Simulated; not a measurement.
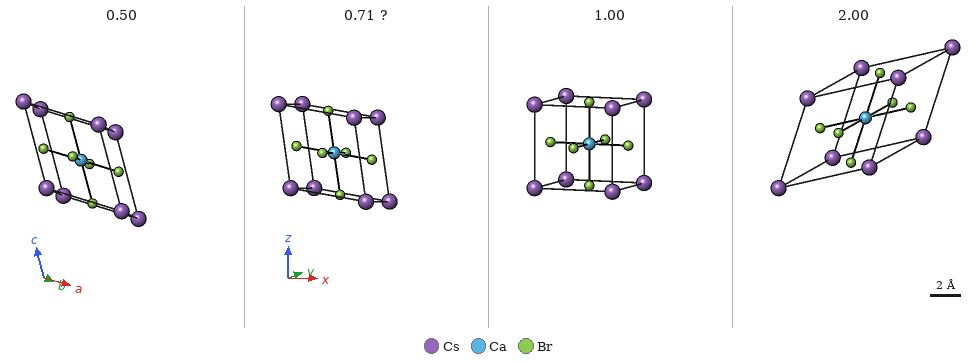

A scan of solid CsCaBr₃ (Pm-3m): the ratio of the cell's length along [111] to its lengths across, counted as 1 for the reference, is changed at fixed volume (a trigonal path), with the atoms kept at their fractional coordinates. x, y and z are the Cartesian axes of the input. A ball-and-stick model of the cell of the calculation, seen slightly off an axis.

Computed with DFT PBE, scalar-relativistic, plane waves, PAW. (plane-wave cutoff 420 eV; k-point mesh 6 × 6 × 6; occupations gaussian; smearing width 0.05 eV; no spin polarisation). Energies (free energies at the smearing named) are counted from the cell as listed in its source, which wasn't relaxed.

```json
{"axial ratio over its reference value": "0.50", "E − E(ref) (meV/atom)": "626"}
{"axial ratio over its reference value": "0.60", "E − E(ref) (meV/atom)": "337"}
{"axial ratio over its reference value": "0.71", "E − E(ref) (meV/atom)": "?"}
{"axial ratio over its reference value": "0.85", "E − E(ref) (meV/atom)": "34"}
{"axial ratio over its reference value": "0.93", "E − E(ref) (meV/atom)": "7"}
{"axial ratio over its reference value": "1.00", "E − E(ref) (meV/atom)": "0"}
{"axial ratio over its reference value": "1.08", "E − E(ref) (meV/atom)": "8"}
{"axial ratio over its reference value": "1.20", "E − E(ref) (meV/atom)": "44"}
{"axial ratio over its reference value": "1.41", "E − E(ref) (meV/atom)": "171"}
{"axial ratio over its reference value": "1.70", "E − E(ref) (meV/atom)": "470"}
{"axial ratio over its reference value": "2.00", "E − E(ref) (meV/atom)": "924"}
```

Estimate the missing energy from the other rows, and compare with the calculation.

A straight line between the two neighbours gives 204 meV/atom. A cubic through the four nearest rows (0.50, 0.60, 0.85, 0.93) gives, with Lagrange weights, (−0.2251)(626) + (0.7840)(337) + (0.7260)(34) + (−0.2849)(7) = 146 meV/atom. The calculation gives 152 meV/atom, so the cubic is 6 meV/atom too low and the straight line 52 meV/atom too high, as the curve bends upwards here.

The whole profile:

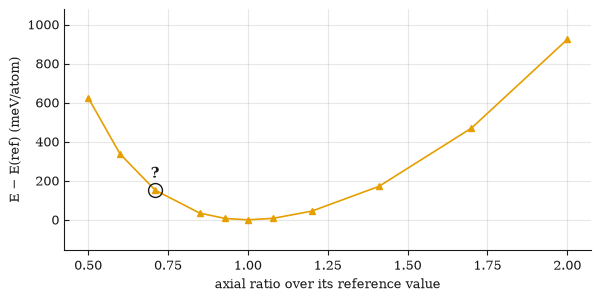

Timing: 11 of the runs behind this (PBE single point; inputs of 5 atoms) needed 6 to 9.5 s of wall time each (median 8.8 s), on one thread (processor not recorded). The program was a development build.
